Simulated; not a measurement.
**Run report: MnAs, geometry relaxation (part 1 of 3)**

- system: MnAs (8 atoms in the cell)
- method: DFT PBE, scalar-relativistic, plane waves, PAW, spin-polarised

The structure derives from an entry of the Crystallography Open Database. Figures and captions count atoms from 1; the log counts them from 0 in places.

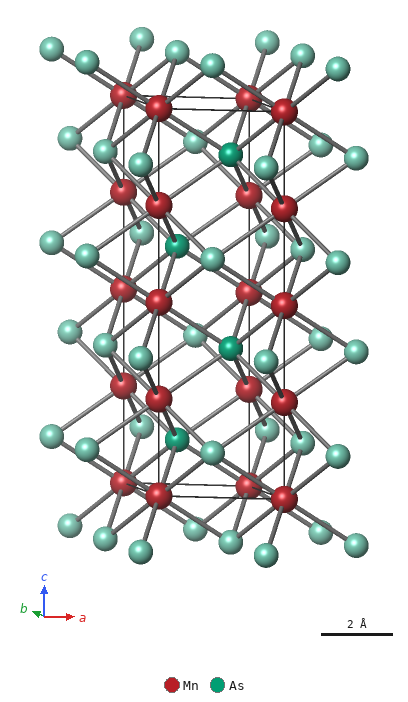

The input geometry (ball-and-stick view of the cell of the calculation, seen slightly off an axis; neighbours outside the cell are drawn fainter). An atom can appear more than once, as a periodic image.

**Input file**
```yaml
crystal:
  lattice:
    - [3.6552634965, 0.0, 0.0]
    - [-1.8276317482, 3.1655510455, 0.0]
    - [0.0, 0.0, 11.0072172018]
  atoms:
    - { symbol: Mn, position: [0.0, 0.0, 0.0], spin: 3.09 }
    - { symbol: Mn, position: [0.0, 0.0, 0.25], spin: 3.09 }
    - { symbol: As, position: [0.3333333333, 0.6666666667, 0.125] }
    - { symbol: As, position: [0.6666666667, 0.3333333333, 0.375] }
    - { symbol: Mn, position: [0.0, 0.0, 0.5], spin: -3.09 }
    - { symbol: Mn, position: [0.0, 0.0, 0.75], spin: -3.09 }
    - { symbol: As, position: [0.3333333333, 0.6666666667, 0.625] }
    - { symbol: As, position: [0.6666666667, 0.3333333333, 0.875] }
basis:
  ecutwfc: 420
  ecutrho_ratio: 4
kpoints:
  mp_grid: { grid: [12, 12, 4] }
hamiltonian:
  xc: pbe
scf:
  occupations: { method: gaussian, width: 0.05 }
  lower_state_search: "off"
output:
  forces: true
  stress: true
  eigenvalues: true
  populations: true
magnetization:
  spin_polarized: true
relax:
  f_tol: 0.01
  max_steps: 30
  cell: { stress_tol: 0.05 }
checkpoint:
  read: start.run
  write: ck
  compress: false
  write_wavefunctions: false
  write_every: 100000
```

Run on 2 threads of Intel Xeon @ 2.50GHz (Skylake/Cascade Lake), 16 GiB of memory available, shared host.

Launched with:
```bash
dft run input.yaml --threads 2 --pin off --max-ram 5120MiB --backend cpu --events-out ev --progress --plain --runs-dir out
```

**Log**
```
Warning: checkpoint.read: spin seed differs: saved 2284321180f8…, current 1e0c4a285ec7…; the loaded state replaces the seed-built initial guess (but the starting_ns of a DFT+U solve that opens without the state's occupation matrices), so the run may converge into the producing seed's basin, or, where the symmetry group that follows from this deck's starting moments and starting_ns does not hold the saved magnetisation, lose that magnetisation at its first build. Where atoms have moved since the state was saved, this difference can also decide whether moments are moved with them. A self-consistent run of this deck without the state starts from its starting moments and, under a DFT+U term, its starting_ns
Engine: dft, x86_64-unknown-linux-gnu
Pseudopotentials: kind: paw
Pseudopotential: Mn, paw, valence charge 15, recommended cutoff 420 eV (normal), Mn.paw
Pseudopotential: As, paw, valence charge 15, recommended cutoff 420 eV (normal), As.paw
Functional definition: PBE
  parameter kappa = 0.804
  parameter beta = 0.06672455060314922
  exchange = pbe_x(kappa = kappa, mu = beta*pi^2/3)
  correlation = pbe_c(beta = beta)
Crystal: 8 atoms, lattice volume = 127.364 Å³
Basis set: ecut = 420 eV, 2473 PW (Γ), exchange–correlation on 50×50×150 points (8 copies of the dense FFT grid, shifted against one another)
Bands: 80, of which v1, the nominal top of the filled ones, is band 60 counted from 1 (59 counted from 0)
Symmetry: 12 space group operations
Space group: P-6m2 (ITA 187), of the structure as read, at distance tolerance 5.0e-5 Å
Magnetic group: BNS 187.214 (UNI 1444), of the structure as read, at distance tolerance 5.0e-5 Å
k-points: 57 of 576 (time reversal used)
Non-local potential: Mn, projectors of the file, l = 0: 3, l = 1: 2, l = 2: 3, l = 3: 1
Non-local potential: As, projectors of the file, l = 0: 2, l = 1: 2, l = 2: 3, l = 3: 1
PAW form: soft (Blöchl's): semilocal exchange-correlation on the pseudo side does not see the compensation charge
PAW one-centre angular grid: Mn, 590 points (default); XC on 64 Gauss nodes
PAW one-centre angular grid: As, 590 points (default); XC on 64 Gauss nodes
Initial density: read from a saved state, or passed on in memory by an earlier SCF of this step, an earlier step, the calling program or the single point that the run made first
Stability of the state it starts from, as read at its close in the collinear treatment: not read negative (Ritz values of 1 − χ₀K, real part plus size of imaginary part, from 0.68 to 0.80, by its mixing steps under the symmetry group of the SCF that read it); its run was given moments
Starting moments: Σ|m| = 12.36 μB on 4 of 8 sites; this step starts from the density that it was given
Initial wavefunctions: pseudopotential atomic-orbital guess
Functional: x = pbe(κ = 0.804, μ = 0.2195149727645171), c = pbe(β = 0.06672455060314922)
the translation (0, 0, 0.5) carries every atom to within crystal.symmetry.tolerance of an atom of its element with the starting moment reversed, but both spin channels are solved: the run starts from a saved state that isn't shown to keep it, or this solve from the single point that its walk made first
iter 1 solved again at ethr=7.74e-8 eV; its pass at ethr=3.10e-3 eV (dr2=9.29e-5 eV) is discarded
SCF iter   1: F=—  HF=-35021.673270 eV  |F-HF|=—  |Δ(HF+E_count)|=         —  Δρ=2.34e-4 (↑2.34e-4 ↓2.34e-4)  dr2=3.84e-5  dr2_m=4.13e-5  M=-0.000 μB ∫|m|=12.478 μB  β_m=0.30  ethr=7.74e-8  ⟨swp⟩=3.0  Hψ=54467  notcnv=0
preconditioner: auto → Kerker (q_TF=auto, 2.701 Å⁻¹)  [metal: Δε(μ)=0.022 eV  Ē_g=8.114 eV  σ=0.050 eV  W_gap=0.24  n_scr=50 (ndim 8)  ℏωp=22.8 eV  f_vac=0.000  D(μ)=7.01/eV (n_scr^D=64)]
spin=Collinear: Kerker preconditioning applied to the charge; magnetization (m = ρ↑ − ρ↓) channel mixes plain (no charge-response kernel on spin).
SCF iter   2: F=—  HF=-35021.673281 eV  |F-HF|=—  |Δ(HF+E_count)|=   1.11e-5  Δρ=1.81e-4 (↑1.81e-4 ↓1.81e-4)  dr2=2.07e-5  dr2_m=2.81e-5  M=-0.000 μB ∫|m|=12.477 μB  β_m=0.65  ethr=3.20e-8  ⟨swp⟩=1.0  Hψ=9120  notcnv=0
SCF iter   3: F=—  HF=-35021.673308 eV  |F-HF|=—  |Δ(HF+E_count)|=   2.67e-5  Δρ=6.02e-5 (↑5.72e-5 ↓6.02e-5)  dr2=8.63e-6  dr2_m=2.00e-6  M=-0.000 μB ∫|m|=12.473 μB  β_m=0.70  ethr=1.72e-8  ⟨swp⟩=2.0  Hψ=15752  notcnv=0
SCF iter   4: F=—  HF=-35021.673308 eV  |F-HF|=—  |Δ(HF+E_count)|=   9.09e-7  Δρ=4.93e-5 (↑4.93e-5 ↓4.27e-5)  dr2=5.24e-6  dr2_m=9.53e-7  M=0.000 μB ∫|m|=12.472 μB  β_m=0.71  ethr=7.19e-9  ⟨swp⟩=2.0  Hψ=15062  notcnv=0
SCF iter   5: F=—  HF=-35021.673308 eV  |F-HF|=—  |Δ(HF+E_count)|=   1.39e-7  Δρ=3.47e-5 (↑1.77e-5 ↓3.47e-5)  dr2=3.41e-6  dr2_m=2.76e-7  M=-0.000 μB ∫|m|=12.471 μB  β_m=0.76  ethr=4.36e-9  ⟨swp⟩=1.9  Hψ=9489  notcnv=0
SCF iter   6: F=—  HF=-35021.673308 eV  |F-HF|=—  |Δ(HF+E_count)|=   3.63e-8  Δρ=2.54e-5 (↑2.54e-5 ↓1.16e-5)  dr2=3.07e-6  dr2_m=6.95e-8  M=0.000 μB ∫|m|=12.471 μB  β_m=0.69  ethr=2.85e-9  ⟨swp⟩=1.9  Hψ=9867  notcnv=0
SCF iter   7: F=—  HF=-35021.673308 eV  |F-HF|=—  |Δ(HF+E_count)|=   6.88e-8  Δρ=1.33e-5 (↑1.33e-5 ↓5.86e-6)  dr2=8.30e-7  dr2_m=1.94e-8  M=0.000 μB ∫|m|=12.470 μB  β_m=0.79  ethr=2.56e-9  ⟨swp⟩=1.0  Hψ=9120  notcnv=0
SCF iter   8: F=-35021.673308 eV  HF=-35021.673308 eV  |F-HF|=6.28e-8  |Δ(HF+E_count)|=   2.29e-8  Δρ=3.69e-6 (↑3.69e-6 ↓1.59e-6)  dr2=6.32e-8  dr2_m=1.58e-9  M=0.000 μB ∫|m|=12.470 μB  ethr=8.33e-11  ⟨swp⟩=2.2  Hψ=25753  notcnv=0
SCF 1 converged in 8 iterations: F = -35021.673308 eV  dr2 = 6.32e-8
  greatest PAW one-centre occupation: 1.001 electrons in one spin orbital (limit 2), on the Mn atom at site 1 (counted from 0), in its partial waves of l = 1
relax step   1: F+E_penalty+E_count = -35021.67330814 eV  Δ(F+E_penalty+E_count) = +0.000e0 eV  max|allowed force component| = 1.306e-1 eV/Å  Δτ_max = 0.0000 Å  P = -0.696 GPa  Ω = 127.364 Å³  (8 SCF iters, dr2 threshold 1.00e-7 eV, accepted)
Crystal: 8 atoms, lattice volume = 126.690 Å³
Basis set: ecut = 420 eV, 2449 PW (Γ), exchange–correlation on 50×50×150 points (8 copies of the dense FFT grid, shifted against one another)
Initial density: handed on by an earlier stage of this run
Initial wavefunctions: those handed on with the density
the translation (0, 0, 0.5) carries every atom to within crystal.symmetry.tolerance of an atom of its element with the starting moment reversed, but both spin channels are solved: the run starts from a saved state that isn't shown to keep it, or this solve from the single point that its walk made first
iter 1 solved again at ethr=1.26e-6 eV; its pass at ethr=3.10e-3 eV (dr2=1.51e-3 eV) is discarded
SCF iter   1: F=—  HF=-35021.677881 eV  |F-HF|=—  |Δ(HF+E_count)|=         —  Δρ=7.86e-4 (↑7.86e-4 ↓7.83e-4)  dr2=1.48e-3  dr2_m=5.97e-4  M=0.000 μB ∫|m|=12.436 μB  β_m=0.30  ethr=1.26e-6  ⟨swp⟩=2.0  Hψ=38055  notcnv=0
preconditioner: auto → Kerker (q_TF=auto, 2.704 Å⁻¹)  [metal: Δε(μ)=0.018 eV  Ē_g=8.143 eV  σ=0.050 eV  W_gap=0.19  n_scr=50 (ndim 8)  ℏωp=22.9 eV  f_vac=0.000  D(μ)=7.17/eV (n_scr^D=64)]
spin=Collinear: Kerker preconditioning applied to the charge; magnetization (m = ρ↑ − ρ↓) channel mixes plain (no charge-response kernel on spin).
SCF iter   2: F=—  HF=-35021.677987 eV  |F-HF|=—  |Δ(HF+E_count)|=   1.07e-4  Δρ=6.04e-4 (↑6.00e-4 ↓6.04e-4)  dr2=9.42e-4  dr2_m=3.48e-4  M=0.000 μB ∫|m|=12.433 μB  β_m=0.65  ethr=1.24e-6  ⟨swp⟩=1.0  Hψ=9120  notcnv=0
SCF iter   3: F=—  HF=-35021.678104 eV  |F-HF|=—  |Δ(HF+E_count)|=   1.17e-4  Δρ=3.09e-4 (↑3.09e-4 ↓2.72e-4)  dr2=4.33e-4  dr2_m=5.30e-6  M=0.001 μB ∫|m|=12.420 μB  β_m=0.52  ethr=7.85e-7  ⟨swp⟩=2.0  Hψ=11393  notcnv=0
SCF iter   4: F=—  HF=-35021.678046 eV  |F-HF|=—  |Δ(HF+E_count)|=   5.83e-5  Δρ=1.32e-4 (↑8.77e-5 ↓1.32e-4)  dr2=5.14e-5  dr2_m=7.51e-6  M=-0.001 μB ∫|m|=12.419 μB  β_m=0.64  ethr=3.61e-7  ⟨swp⟩=2.0  Hψ=10458  notcnv=0
SCF iter   5: F=—  HF=-35021.678056 eV  |F-HF|=—  |Δ(HF+E_count)|=   9.93e-6  Δρ=1.62e-4 (↑1.62e-4 ↓1.19e-4)  dr2=1.61e-4  dr2_m=2.51e-6  M=0.002 μB ∫|m|=12.418 μB  β_m=0.64  ethr=4.29e-8  ⟨swp⟩=2.0  Hψ=10343  notcnv=0
SCF iter   6: F=—  HF=-35021.678052 eV  |F-HF|=—  |Δ(HF+E_count)|=   4.56e-6  Δρ=2.11e-5 (↑1.61e-5 ↓2.11e-5)  dr2=1.21e-6  dr2_m=2.14e-7  M=0.000 μB ∫|m|=12.416 μB  β_m=0.62  ethr=4.29e-8  ⟨swp⟩=1.9  Hψ=9730  notcnv=0
SCF iter   7: F=-35021.678052 eV  HF=-35021.678052 eV  |F-HF|=2.13e-8  |Δ(HF+E_count)|=   6.28e-8  Δρ=7.55e-6 (↑7.55e-6 ↓7.36e-6)  dr2=2.47e-7  dr2_m=2.36e-8  M=0.000 μB ∫|m|=12.416 μB  ethr=6.67e-10  ⟨swp⟩=5.2  Hψ=31938  notcnv=0
SCF 2 converged in 7 iterations: F = -35021.678052 eV  dr2 = 2.47e-7
relax step   2: F+E_penalty+E_count = -35021.67805163 eV  Δ(F+E_penalty+E_count) = -4.743e-3 eV  max|allowed force component| = 3.144e-2 eV/Å  Δτ_max = 0.0070 Å  P = -0.144 GPa  Ω = 126.690 Å³  energy of the carried Pulay correction = +1.777e-4 eV  (7 SCF iters, dr2 threshold 8.00e-7 eV, accepted)
[... from here on the SCF iterations and repeated set-up lines of each step are left out, up to the last step ...]
SCF 3 converged in 7 iterations: F = -35021.678802 eV  dr2 = 6.20e-8
relax step   3: F+E_penalty+E_count = -35021.67880187 eV  Δ(F+E_penalty+E_count) = -7.502e-4 eV  max|allowed force component| = 4.318e-4 eV/Å  Δτ_max = 0.0027 Å  P = +0.064 GPa  Ω = 126.470 Å³  energy of the carried Pulay correction = +2.357e-4 eV  (7 SCF iters, dr2 threshold 1.36e-7 eV, accepted)
SCF 4 converged in 7 iterations: F = -35021.679079 eV  dr2 = 4.40e-8
relax step   4: F+E_penalty+E_count = -35021.67907869 eV  Δ(F+E_penalty+E_count) = -2.768e-4 eV  max|allowed force component| = 2.456e-3 eV/Å  Δτ_max = 0.0009 Å  P = +0.072 GPa  Ω = 126.510 Å³  energy of the carried Pulay correction = +2.252e-4 eV  (7 SCF iters, dr2 threshold 8.14e-8 eV, accepted)
SCF 5 converged in 7 iterations: F = -35021.679100 eV  dr2 = 1.28e-8
relax step   5: F+E_penalty+E_count = -35021.67909964 eV  Δ(F+E_penalty+E_count) = -2.095e-5 eV  max|allowed force component| = 9.285e-4 eV/Å  Δτ_max = 0.0003 Å  P = +0.012 GPa  Ω = 126.613 Å³  energy of the carried Pulay correction = +1.979e-4 eV  (7 SCF iters, dr2 threshold 2.84e-8 eV, accepted)
SCF 6 converged in 9 iterations: F = -35021.679098 eV  dr2 = 4.66e-11
relax step   6: F+E_penalty+E_count = -35021.67909838 eV  Δ(F+E_penalty+E_count) = +1.257e-6 eV  max|allowed force component| = 2.232e-4 eV/Å  Δτ_max = 0.0001 Å  P = +0.003 GPa  Ω = 126.625 Å³  energy of the carried Pulay correction = +1.948e-4 eV  (9 SCF iters, accepted)
SCF 7 converged in 9 iterations: F = -35021.679097 eV  dr2 = 5.15e-11
relax step   7: F+E_penalty+E_count = -35021.67909732 eV  Δ(F+E_penalty+E_count) = +1.056e-6 eV  max|allowed force component| = 3.755e-4 eV/Å  Δτ_max = 0.0001 Å  P = -0.000 GPa  Ω = 126.629 Å³  energy of the carried Pulay correction = +1.936e-4 eV  (9 SCF iters, accepted)
SCF 8 converged in 11 iterations: F = -35021.679095 eV  dr2 = 4.20e-11
relax step   8: F+E_penalty+E_count = -35021.67909487 eV  Δ(F+E_penalty+E_count) = +2.457e-6 eV  max|allowed force component| = 1.324e-3 eV/Å  Δτ_max = 0.0004 Å  P = -0.009 GPa  Ω = 126.642 Å³  energy of the carried Pulay correction = +1.904e-4 eV  (11 SCF iters, accepted)
SCF 9 converged in 13 iterations: F = -35021.679095 eV  dr2 = 2.12e-11
relax step   9: F+E_penalty+E_count = -35021.67909456 eV  Δ(F+E_penalty+E_count) = +3.112e-7 eV  max|allowed force component| = 3.184e-3 eV/Å  Δτ_max = 0.0007 Å  P = -0.021 GPa  Ω = 126.659 Å³  energy of the carried Pulay correction = +1.858e-4 eV  (13 SCF iters, accepted)
SCF 10 converged in 13 iterations: F = -35021.679107 eV  dr2 = 4.98e-11
relax step  10: F+E_penalty+E_count = -35021.67910686 eV  Δ(F+E_penalty+E_count) = -1.230e-5 eV  max|allowed force component| = 7.448e-3 eV/Å  Δτ_max = 0.0017 Å  P = -0.051 GPa  Ω = 126.699 Å³  energy of the carried Pulay correction = +1.753e-4 eV  (13 SCF iters, accepted)
SCF 11 converged in 12 iterations: F = -35021.679173 eV  dr2 = 4.65e-9
relax step  11: F+E_penalty+E_count = -35021.67917301 eV  Δ(F+E_penalty+E_count) = -6.615e-5 eV  max|allowed force component| = 1.343e-2 eV/Å  Δτ_max = 0.0037 Å  P = -0.116 GPa  Ω = 126.778 Å³  energy of the carried Pulay correction = +1.544e-4 eV  (12 SCF iters, dr2 threshold 8.49e-9 eV, accepted)
SCF 12 converged in 10 iterations: F = -35021.679296 eV  dr2 = 1.35e-8
relax step  12: F+E_penalty+E_count = -35021.67929645 eV  Δ(F+E_penalty+E_count) = -1.234e-4 eV  max|allowed force component| = 1.334e-2 eV/Å  Δτ_max = 0.0039 Å  P = -0.152 GPa  Ω = 126.803 Å³  energy of the carried Pulay correction = +1.478e-4 eV  (10 SCF iters, dr2 threshold 4.10e-8 eV, accepted)
SCF 13 converged in 14 iterations: F = -35021.680347 eV  dr2 = 4.88e-9
relax step  13: F+E_penalty+E_count = -35021.68034738 eV  Δ(F+E_penalty+E_count) = -1.051e-3 eV  max|allowed force component| = 7.197e-2 eV/Å  Δτ_max = 0.0313 Å  P = -0.223 GPa  Ω = 126.373 Å³  energy of the carried Pulay correction = +2.615e-4 eV  (14 SCF iters, dr2 threshold 6.96e-8 eV, accepted)
SCF 14 converged in 9 iterations: F = -35021.681295 eV  dr2 = 1.44e-7
relax step  14: F+E_penalty+E_count = -35021.68129526 eV  Δ(F+E_penalty+E_count) = -9.479e-4 eV  max|allowed force component| = 1.582e-2 eV/Å  Δτ_max = 0.0093 Å  P = -0.048 GPa  Ω = 126.128 Å³  energy of the carried Pulay correction = +3.266e-4 eV  (9 SCF iters, dr2 threshold 3.24e-7 eV, accepted)
SCF 15 converged in 13 iterations: F = -35021.670957 eV  dr2 = 3.89e-9
relax step  15: F+E_penalty+E_count = -35021.67095653 eV  Δ(F+E_penalty+E_count) = +1.034e-2 eV  max|allowed force component| = 2.076e-1 eV/Å  Δτ_max = 0.0252 Å  P = +0.799 GPa  Ω = 124.952 Å³  energy of the carried Pulay correction = +6.402e-4 eV  (13 SCF iters, dr2 threshold 5.69e-8 eV, rejected (line search))
SCF 16 converged in 16 iterations: F = -35021.681501 eV  dr2 = 1.20e-11
relax step  16: F+E_penalty+E_count = -35021.68150064 eV  Δ(F+E_penalty+E_count) = -2.054e-4 eV  max|allowed force component| = 9.010e-3 eV/Å  Δτ_max = 0.0018 Å  P = -0.016 GPa  Ω = 126.057 Å³  energy of the carried Pulay correction = +3.454e-4 eV  (16 SCF iters, accepted)
SCF 17 converged in 12 iterations: F = -35021.681549 eV  dr2 = 2.81e-11
```
